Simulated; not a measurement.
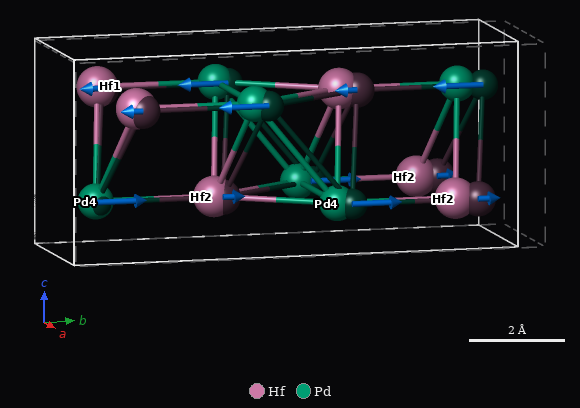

A symmetric starting cell of HfPd, drawn pale, and a changed version of it, drawn solid. The blue arrows show how the atoms are displaced (without the part that the change of the cell carries along), magnified 30 times. Besides, the cell is strained by +1.2 % along c, −4.3 % along a, −5.4 % along b (volume −8.4 %). Style: ball-and-stick. Shown: the conventional cell (2 times the calculation's cell), slightly off an axis. Lengths and directions refer to the drawn axes.

Computed with DFT PBEsol, scalar-relativistic, plane waves, PAW. Set-up: plane-wave cutoff 420 eV; k-point mesh 14 × 14 × 10; occupations gaussian; smearing width 0.1 eV; no spin polarisation.

Question: Describe the displacements and the computed response.

Answer: Atoms are displaced by up to 0.04 Å (root mean square over those that move 0.03 Å) relative to the cell. No relaxation follows. The starting cell wasn't computed here and needn't be at equilibrium, so pressure and forces aren't due to the change alone. The pressure is 14.1 GPa (not all of it need come from the change, since the unchanged cell can be under pressure at this level too). The principal stresses (compression positive) are 18.9 GPa along b, 12.4 GPa along a, 11.0 GPa along c. The largest forces, 0.51 eV/Å, act on 2 Pd atoms of the calculation's cell. The forces point straight back along the displacements (cosine −1.00). Some distances before and after: Hf–Pd 2.763 → 2.593 Å, Pd–Pd 3.281 → 3.141 Å, Hf–Pd 2.895 → 2.766 Å, Hf–Pd 2.779 → 2.743 Å. The space group stays Cmcm (No. 63).

The PBEsol single point behind this (4 atoms in its input) took 1.9 min (wall time) on one thread (processor not recorded). The command was `dft run input.yaml --threads 1 --pin off --max-ram 1331MiB --backend cpu --events-out ev --progress --plain --runs-dir out`. The program was a development build.
